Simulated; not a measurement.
```yaml
crystal:
  lattice:
    - [4.85702, 2.49234, -2.48982]
    - [0.00061, 2.47885, 2.47756]
    - [0.01857, -2.51030, 2.50900]
  atoms:
    - { symbol: Pb, position: [0.50000, 0.00000, 0.00000] }
    - { symbol: Pb, position: [0.00000, 0.50000, 0.00000] }
```

Space group C2/m (the run itself found P-1); changed on purpose from its base cell (cell strained at random at fixed volume); computed pressure about 3 GPa in this cell.

The calculation used Kohn-Sham DFT of a periodic cell, BPBE, built-in PAW.

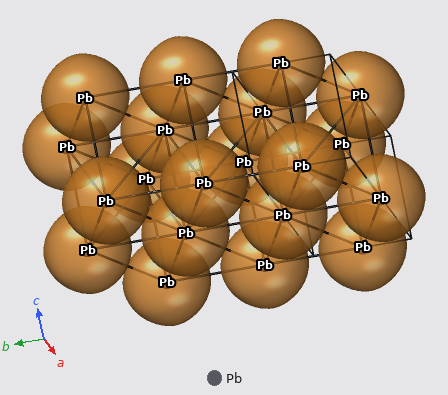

Pb. Isosurface of the valence pseudo-density at 0.15 e/Å³ (orange), seen at an oblique angle. Sticks mark near contacts.

In a PAW calculation such maps are meaningful between the atoms, not at the nuclei.

### Which contacts does the surface bridge?

At this value the density breaks into separate islands; it holds about 90 % of the electrons treated as valence (semicore included). It bridges none of the near contacts. It is pinched off along the shortest Pb–Pb (3.47 Å) and Pb–Pb (3.55 Å) contacts. On the grid the lowest density along these lines, outside the cores, is 0.12 e/Å³ (Pb–Pb, 3.47 Å) and 0.11 e/Å³ (Pb–Pb, 3.55 Å).

Timing: the run behind this took 9.6 s of wall time on one thread of Arm Neoverse V1, with a peak memory of 0.43 GiB. Launch command: `dft run input.yaml --threads 1 --pin off --max-ram 2560MiB --backend cpu --events-out ev --progress --plain --runs-dir out`. The host was shared, and the program was a development build.
